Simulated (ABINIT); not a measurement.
# Run report: TiSi, single-point calculation

The run: single-point calculation of TiSi (Cmmm, 2 atoms in the cell). Method and program: Kohn-Sham DFT of a periodic cell, PBEsol, PseudoDojo NC SR PBEsol v0.4.1 standard, no spin polarisation (ABINIT 10.8.3).

The structure derives from a Materials Project entry.

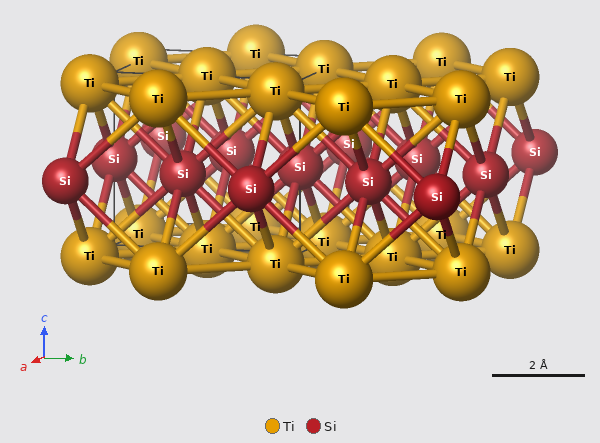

*The structure (ball-and-stick view of the cell 2 times as large as that of the calculation, set on its symmetry axes, repeated 2 × 2 × 1, seen slightly off an axis). An atom can appear more than once, as a periodic image.*

## Key numbers

| quantity | value |
| --- | --- |
| outcome | converged |
| space group (tolerance 0.01 Å) | Cmmm (65) |
| electrons treated | 16 |
| free energy | −1730.0416 eV |
| Fermi energy | 10.124 eV |
| gap on the k-point mesh | none (metallic) |
| pressure | −4.35 GPa |
| largest force (length of the vector) | under 0.001 eV/Å |
| hardware | 1 thread of Arm Neoverse V1, 24 GiB of memory available, shared host |
| wall time | 1.9 min |
| peak memory | 0.12 GiB |

## Input
```
# Pseudopotentials
pp_dirpath "./"
pseudos "Ti.upf, Si.upf"

# Structure
acell 3*1.0
rprim
     3.4320790136    -4.0017293949     0.0000000000
     3.4320790136     4.0017293949     0.0000000000
     0.0000000000     0.0000000000     7.1883934562
ntypat 2
znucl 22 14
natom 2
typat 1 2
xred
     0.5000000000     0.5000000000     0.0000000000
     0.0000000000     0.0000000000     0.5000000000
chkprim 0
chksymtnons 0
tolsym 1.0e-6

# Plane-wave basis
ecut 42.0

# k points
kptopt 1
ngkpt 10 10 7
nshiftk 1
shiftk 0.0 0.0 0.0

# Exchange and correlation
ixc -116133

# Bands and occupations
nband 12
occopt 3
tsmear 0.00183747

# SCF cycle
nstep 100
tolvrs 1.0e-10

# Output
iomode 3
prtwf 0
prtden 0
prteig 0
prtebands 0
```

Launched with:
```bash
abinit run.abi > log 2>&1
```

## Output
```
.Version 10.8.3 of ABINIT
 Symmetries : space group Cm m m (# 65); Bravais oC (1-face-center ortho.)
================================================================================
 Values of the parameters that define the memory need of the present run
     intxc =       0    ionmov =       0      iscf =       7    lmnmax =       6
     lnmax =       6     mgfft =      45  mpssoang =       3    mqgrid =    3001
     natom =       2  nloc_mem =       1    nspden =       1   nspinor =       1
    nsppol =       1      nsym =       8    n1xccc =    2501    ntypat =       2
    occopt =       3   xclevel =       2
       mpw =        2588          nfft =       46080          nkpt =         124
================================================================================
================================================================================

--------------------------------------------------------------------------------
------------- Echo of variables that govern the present computation ------------
--------------------------------------------------------------------------------
 -outvars: echo values of preprocessed input variables --------
            acell      1.0000000000E+00  1.0000000000E+00  1.0000000000E+00 Bohr
              amu      4.78800000E+01  2.80855000E+01
          chkprim           0
      chksymtnons           0
             ecut      4.20000000E+01 Hartree
                       outvar_i_n : Printing only first  50 k-points.
              ixc     -116133
                       outvar_i_n : Printing only first  50 k-points.
         kptrlatt       10    0    0      0   10    0      0    0    7
          kptrlen      5.03187542E+01
            natom           2
            nband          12
            ngfft          32      32      45
             nkpt         124
            nstep         100
             nsym           8
           ntypat           2
                       prtocc : prtvol=0, do not print more k-points.
           occopt           3
           prtden           0
        prtebands           0
           prteig           0
            prtwf           0
            rprim      3.4320790136E+00 -4.0017293949E+00  0.0000000000E+00
                       3.4320790136E+00  4.0017293949E+00  0.0000000000E+00
                       0.0000000000E+00  0.0000000000E+00  7.1883934562E+00
          spgroup          65
           tolsym      1.00000000E-06
           tolvrs      1.00000000E-10
           tsmear      1.83747000E-03 Hartree
            typat      1  2
                       outvars : Printing only first  50 k-points.
           xangst      1.8161779988E+00  1.0160276721E-19  0.0000000000E+00
                       0.0000000000E+00  0.0000000000E+00  1.9019669987E+00
            xcart      3.4320790136E+00  1.9200140366E-19  0.0000000000E+00
                       0.0000000000E+00  0.0000000000E+00  3.5941967281E+00
             xred      5.0000000000E-01  5.0000000000E-01  0.0000000000E+00
                       0.0000000000E+00  0.0000000000E+00  5.0000000000E-01
            znucl       22.00000   14.00000

================================================================================

 chkinp: Checking input parameters for consistency.

================================================================================
== DATASET  1 ==================================================================

--- !DatasetInfo
iteration_state: {dtset: 1, }
dimensions: {natom: 2, nkpt: 124, mband: 12, nsppol: 1, nspinor: 1, nspden: 1, mpw: 2588, }
cutoff_energies: {ecut:  42.0, pawecutdg:  -1.0, }
electrons: {nelect:   1.60000000E+01, charge:   0.00000000E+00, occopt:   3.00000000E+00, tsmear:   1.83747000E-03, }
meta: {optdriver: 0, ionmov: 0, optcell: 0, iscf: 7, paral_kgb: 0, }
...

 Real(R)+Recip(G) space primitive vectors, cartesian coordinates (Bohr,Bohr^-1):
 R(1)=  3.4320790 -4.0017294  0.0000000  G(1)=  0.1456843 -0.1249460  0.0000000
 R(2)=  3.4320790  4.0017294  0.0000000  G(2)=  0.1456843  0.1249460  0.0000000
 R(3)=  0.0000000  0.0000000  7.1883935  G(3)=  0.0000000  0.0000000  0.1391131
 Unit cell volume ucvol=  1.9745441E+02 bohr^3
 Angles (23,13,12)=  9.00000000E+01  9.00000000E+01  9.87639873E+01 degrees

 getcut: wavevector=  0.0000  0.0000  0.0000  ngfft=  32  32  45
         ecut(hartree)=     42.000   => boxcut(ratio)=   2.08142

--- Pseudopotential description ------------------------------------------------
- pspini: atom type   1  psp file is ./Ti.upf
12 -116133 2 -1 1586                          pspcod,pspxc,lmax,lloc,mmax
     nproj     2     2     2

- pspini: atom type   2  psp file is ./Si.upf
12 -116133 2 -1 1510                          pspcod,pspxc,lmax,lloc,mmax
     nproj     2     2     2

   3.62142215E+02                                ecore*ucvol(ha*bohr**3)
--------------------------------------------------------------------------------

================================================================================

--- !BeginCycle
iteration_state: {dtset: 1, }
solver: {iscf: 7, nstep: 100, nline: 4, wfoptalg: 0, }
tolerances: {tolvrs: 1.00E-10, }
...

     iter   Etot(hartree)      deltaE(h)  residm     vres2
 ETOT  1  -63.480836325992    -6.348E+01 1.723E-01 7.707E+01
 ETOT  2  -63.472423277327     8.413E-03 1.753E-01 6.419E+02
 ETOT  3  -63.571617043499    -9.919E-02 1.890E-02 3.910E+01
 ETOT  4  -63.577744461473    -6.127E-03 1.393E-02 6.677E-01
 ETOT  5  -63.577850055695    -1.056E-04 8.151E-03 3.597E-02
 ETOT  6  -63.577856607710    -6.552E-06 7.124E-03 1.116E-03
 ETOT  7  -63.577856875658    -2.679E-07 5.382E-03 1.562E-06
 ETOT  8  -63.577856892669    -1.701E-08 4.459E-03 1.645E-06
 ETOT  9  -63.577856896098    -3.428E-09 1.514E-03 2.040E-07
 ETOT 10  -63.577856896836    -7.389E-10 2.459E-03 1.030E-08
 ETOT 11  -63.577856897006    -1.699E-10 7.041E-04 1.258E-11

 At SCF step   11       vres2   =  1.26E-11 < tolvrs=  1.00E-10 =>converged.

 Cartesian components of stress tensor (hartree/bohr^3)
  sigma(1 1)=  1.62255606E-04  sigma(3 2)=  0.00000000E+00
  sigma(2 2)=  1.48988958E-04  sigma(3 1)=  0.00000000E+00
  sigma(3 3)=  1.32668860E-04  sigma(2 1)=  0.00000000E+00

--- !ResultsGS
iteration_state: {dtset: 1, }
comment   : Summary of ground state results
lattice_vectors:
- [  3.4320790,  -4.0017294,   0.0000000, ]
- [  3.4320790,   4.0017294,   0.0000000, ]
- [  0.0000000,   0.0000000,   7.1883935, ]
lattice_lengths: [   5.27191,    5.27191,    7.18839, ]
lattice_angles: [ 90.000,  90.000,  98.764, ] # degrees, (23, 13, 12)
lattice_volume:   1.9745441E+02
convergence: {deltae: -1.699E-10, res2:  1.258E-11, residm:  7.041E-04, diffor: null, }
etotal    :  -6.35778569E+01
entropy   :   0.00000000E+00
fermie    :   3.72040903E-01
cartesian_stress_tensor: # hartree/bohr^3
- [  1.62255606E-04,   0.00000000E+00,   0.00000000E+00, ]
- [  0.00000000E+00,   1.48988958E-04,   0.00000000E+00, ]
- [  0.00000000E+00,   0.00000000E+00,   1.32668860E-04, ]
pressure_GPa:  -4.3535E+00
xred      :
- [  5.0000E-01,   5.0000E-01,   0.0000E+00, Ti]
- [  0.0000E+00,   0.0000E+00,   5.0000E-01, Si]
cartesian_forces: # hartree/bohr
- [ -0.00000000E+00,  -0.00000000E+00,  -0.00000000E+00, ]
- [ -0.00000000E+00,  -0.00000000E+00,  -0.00000000E+00, ]
force_length_stats: {min:   0.00000000E+00, max:   0.00000000E+00, mean:   0.00000000E+00, }
...

 Integrated electronic density in atomic spheres:
 ------------------------------------------------
 Atom  Sphere_radius  Integrated_density
    1        2.00000          9.59670264
    2        2.00000          1.72619613
================================================================================

 ----iterations are completed or convergence reached----

 Mean square residual over all n,k,spin=   35.199E-07; max=  70.411E-05
 reduced coordinates (array xred) for    2 atoms
       0.500000000000      0.500000000000      0.000000000000
       0.000000000000      0.000000000000      0.500000000000
 rms dE/dt=  0.0000E+00; max dE/dt=  0.0000E+00; dE/dt below (all hartree)
    1       0.000000000000      0.000000000000      0.000000000000
    2       0.000000000000      0.000000000000      0.000000000000

 cartesian coordinates (angstrom) at end:
    1      1.81617799878345     0.00000000000000     0.00000000000000
    2      0.00000000000000     0.00000000000000     1.90196699872233

 cartesian forces (hartree/bohr) at end:
    1     -0.00000000000000    -0.00000000000000    -0.00000000000000
    2     -0.00000000000000    -0.00000000000000    -0.00000000000000
 frms,max,avg= 0.0000000E+00 0.0000000E+00   0.000E+00  0.000E+00  0.000E+00 h/b

 cartesian forces (eV/Angstrom) at end:
    1     -0.00000000000000    -0.00000000000000    -0.00000000000000
    2     -0.00000000000000    -0.00000000000000    -0.00000000000000
 frms,max,avg= 0.0000000E+00 0.0000000E+00   0.000E+00  0.000E+00  0.000E+00 e/A
 length scales=  1.000000000000  1.000000000000  1.000000000000 bohr
              =  0.529177210544  0.529177210544  0.529177210544 angstroms
 Fermi (or HOMO) energy (hartree) =   0.37204   Average Vxc (hartree)=  -0.43354
 Eigenvalues (hartree) for nkpt= 124  k points:
 kpt#   1, nband= 12, wtk=  0.00143, kpt=  0.0000  0.0000  0.0000 (reduced coord)
  -1.70161   -0.83863   -0.82359   -0.81954   -0.05666    0.28463    0.31274    0.33228
   0.43466    0.45898    0.47973    0.56370
      occupation numbers for kpt#   1
   2.00000    2.00000    2.00000    2.00000    2.00000    2.00000    2.00000    2.00000
   0.00000    0.00000    0.00000    0.00000
 prteigrs : prtvol=0 or 1, do not print more k-points.

--- !EnergyTerms
iteration_state     : {dtset: 1, }
comment             : Components of total free energy in Hartree
kinetic             :  2.51905012568608E+01
hartree             :  1.49621134009468E+01
xc                  : -1.02676503007597E+01
Ewald energy        : -4.50376708455836E+01
psp_core            :  1.83405486124516E+00
local_psp           : -5.12685378894834E+01
non_local_psp       :  1.00965488847687E+00
internal            : -6.35775346282970E+01
'-kT*entropy'       : -3.22268709411450E-04
total_energy        : -6.35778568970064E+01
total_energy_eV     : -1.73004162071615E+03
band_energy         : -6.56684401325345E+00
...

 Cartesian components of stress tensor (hartree/bohr^3)
  sigma(1 1)=  1.62255606E-04  sigma(3 2)=  0.00000000E+00
  sigma(2 2)=  1.48988958E-04  sigma(3 1)=  0.00000000E+00
  sigma(3 3)=  1.32668860E-04  sigma(2 1)=  0.00000000E+00

-Cartesian components of stress tensor (GPa)         [Pressure= -4.3535E+00 GPa]
- sigma(1 1)=  4.77372475E+00  sigma(3 2)=  0.00000000E+00
- sigma(2 2)=  4.38340648E+00  sigma(3 1)=  0.00000000E+00
- sigma(3 3)=  3.90325261E+00  sigma(2 1)=  0.00000000E+00

== END DATASET(S) ==============================================================
================================================================================

 -outvars: echo values of variables after computation  --------
            acell      1.0000000000E+00  1.0000000000E+00  1.0000000000E+00 Bohr
           etotal     -6.3577856897E+01
            fcart     -0.0000000000E+00 -0.0000000000E+00 -0.0000000000E+00
                      -0.0000000000E+00 -0.0000000000E+00 -0.0000000000E+00
            rprim      3.4320790136E+00 -4.0017293949E+00  0.0000000000E+00
                       3.4320790136E+00  4.0017293949E+00  0.0000000000E+00
                       0.0000000000E+00  0.0000000000E+00  7.1883934562E+00
           strten      1.6225560629E-04  1.4898895787E-04  1.3266885974E-04
                       0.0000000000E+00  0.0000000000E+00  0.0000000000E+00
           xangst      1.8161779988E+00  1.0160276721E-19  0.0000000000E+00
                       0.0000000000E+00  0.0000000000E+00  1.9019669987E+00
             xred      5.0000000000E-01  5.0000000000E-01  0.0000000000E+00
                       0.0000000000E+00  0.0000000000E+00  5.0000000000E-01
 Calculation completed.
```
